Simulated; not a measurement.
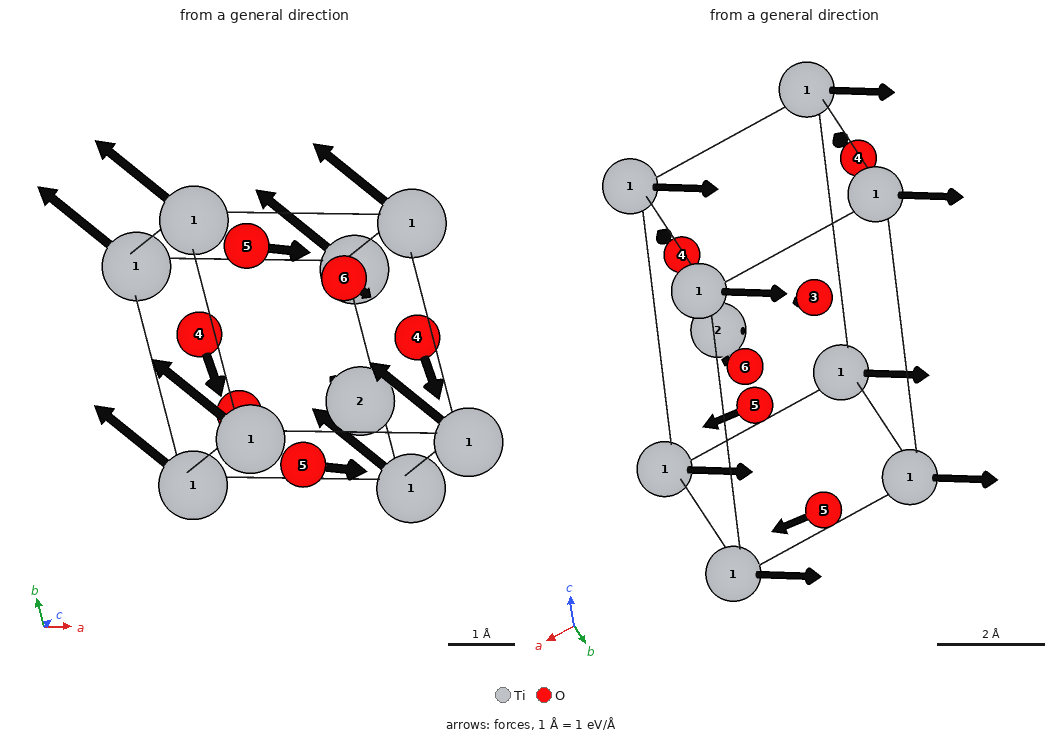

View from two general directions, drawn as a spheres-only model. The cell (the run's own, in a reduced setting) is drawn as a box. The arrows are the computed forces on the atoms.

System: TiO2. The calculation used an electronic-structure code, DFT PBE, scalar-relativistic, plane waves, PAW, with an energy cutoff of 420 eV, k-points about 0.23 Å⁻¹ apart, Gaussian smearing of 0.05 eV, no spin polarisation.

Question: Is the structure at a minimum of the energy?

Answer: No. The atoms still feel forces of up to about 1.4 eV/Å, far above a usual threshold of 0.01 to 0.03 eV/Å.

Question: Which atom feels the largest force?

Answer: Ti1, about 1.4 eV/Å.

The structure comes from a structure as deposited in the Crystallography Open Database. The cell was then strained or its atoms displaced on purpose. It went into a calculation with the program.

Cost: the PBE single point behind this (6 atoms in its input) needed 34 s (wall time) on 2 threads of AMD EPYC 7R43 (Zen 3), with a peak memory of 0.72 GiB. The host was shared, and the program was a development build.
